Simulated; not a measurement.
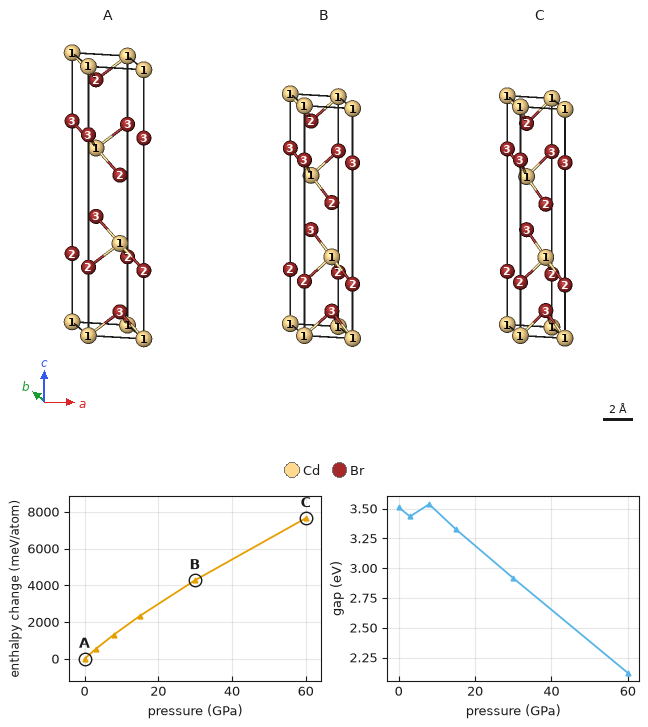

Members of a series of calculations on a crystal of CdBr2 (set up in R-3m), marked on the first curve. Style: ball-and-stick. Shown: the conventional cell (3 times the calculation's cell), slightly off an axis. Lengths and directions refer to the drawn axes.

Theory: DFT r2SCAN, scalar-relativistic, plane waves, PAW. Set-up: plane-wave cutoff 500 eV; occupations gaussian; smearing width 0.02 eV; no spin polarisation. The k-mesh is chosen for each cell (6×6×6, 12×12×12).

Question: Describe the series.

Answer: The structure is relaxed at several pressures. A (pressure 0.0 GPa): enthalpy change 0.0 meV/atom, volume 30.46 Å³ per atom, gap 3.51 eV. B (pressure 30.0 GPa): enthalpy change 4279 meV/atom, volume 19.60 Å³ per atom, gap 2.92 eV. C (pressure 60.0 GPa): enthalpy change 7652 meV/atom, volume 16.75 Å³ per atom, gap 2.12 eV. The rest compares A with C. Cell: a = b 4.016 → 3.230 Å (−19.6 %), c 19.629 → 16.685 Å (−15.0 %). Volume −45.0 %. Among the bonded contacts that change: Br–Cd 2.794 → 2.513 Å.

Run times: 6 of the runs behind this (inputs of 3 atoms) needed 20 s to 4.2 min of wall time each (median 49 s), on one thread of Arm Neoverse V1. Of these: r2SCAN cell relaxation, 20 s. The hosts were shared, and the program was a development build.
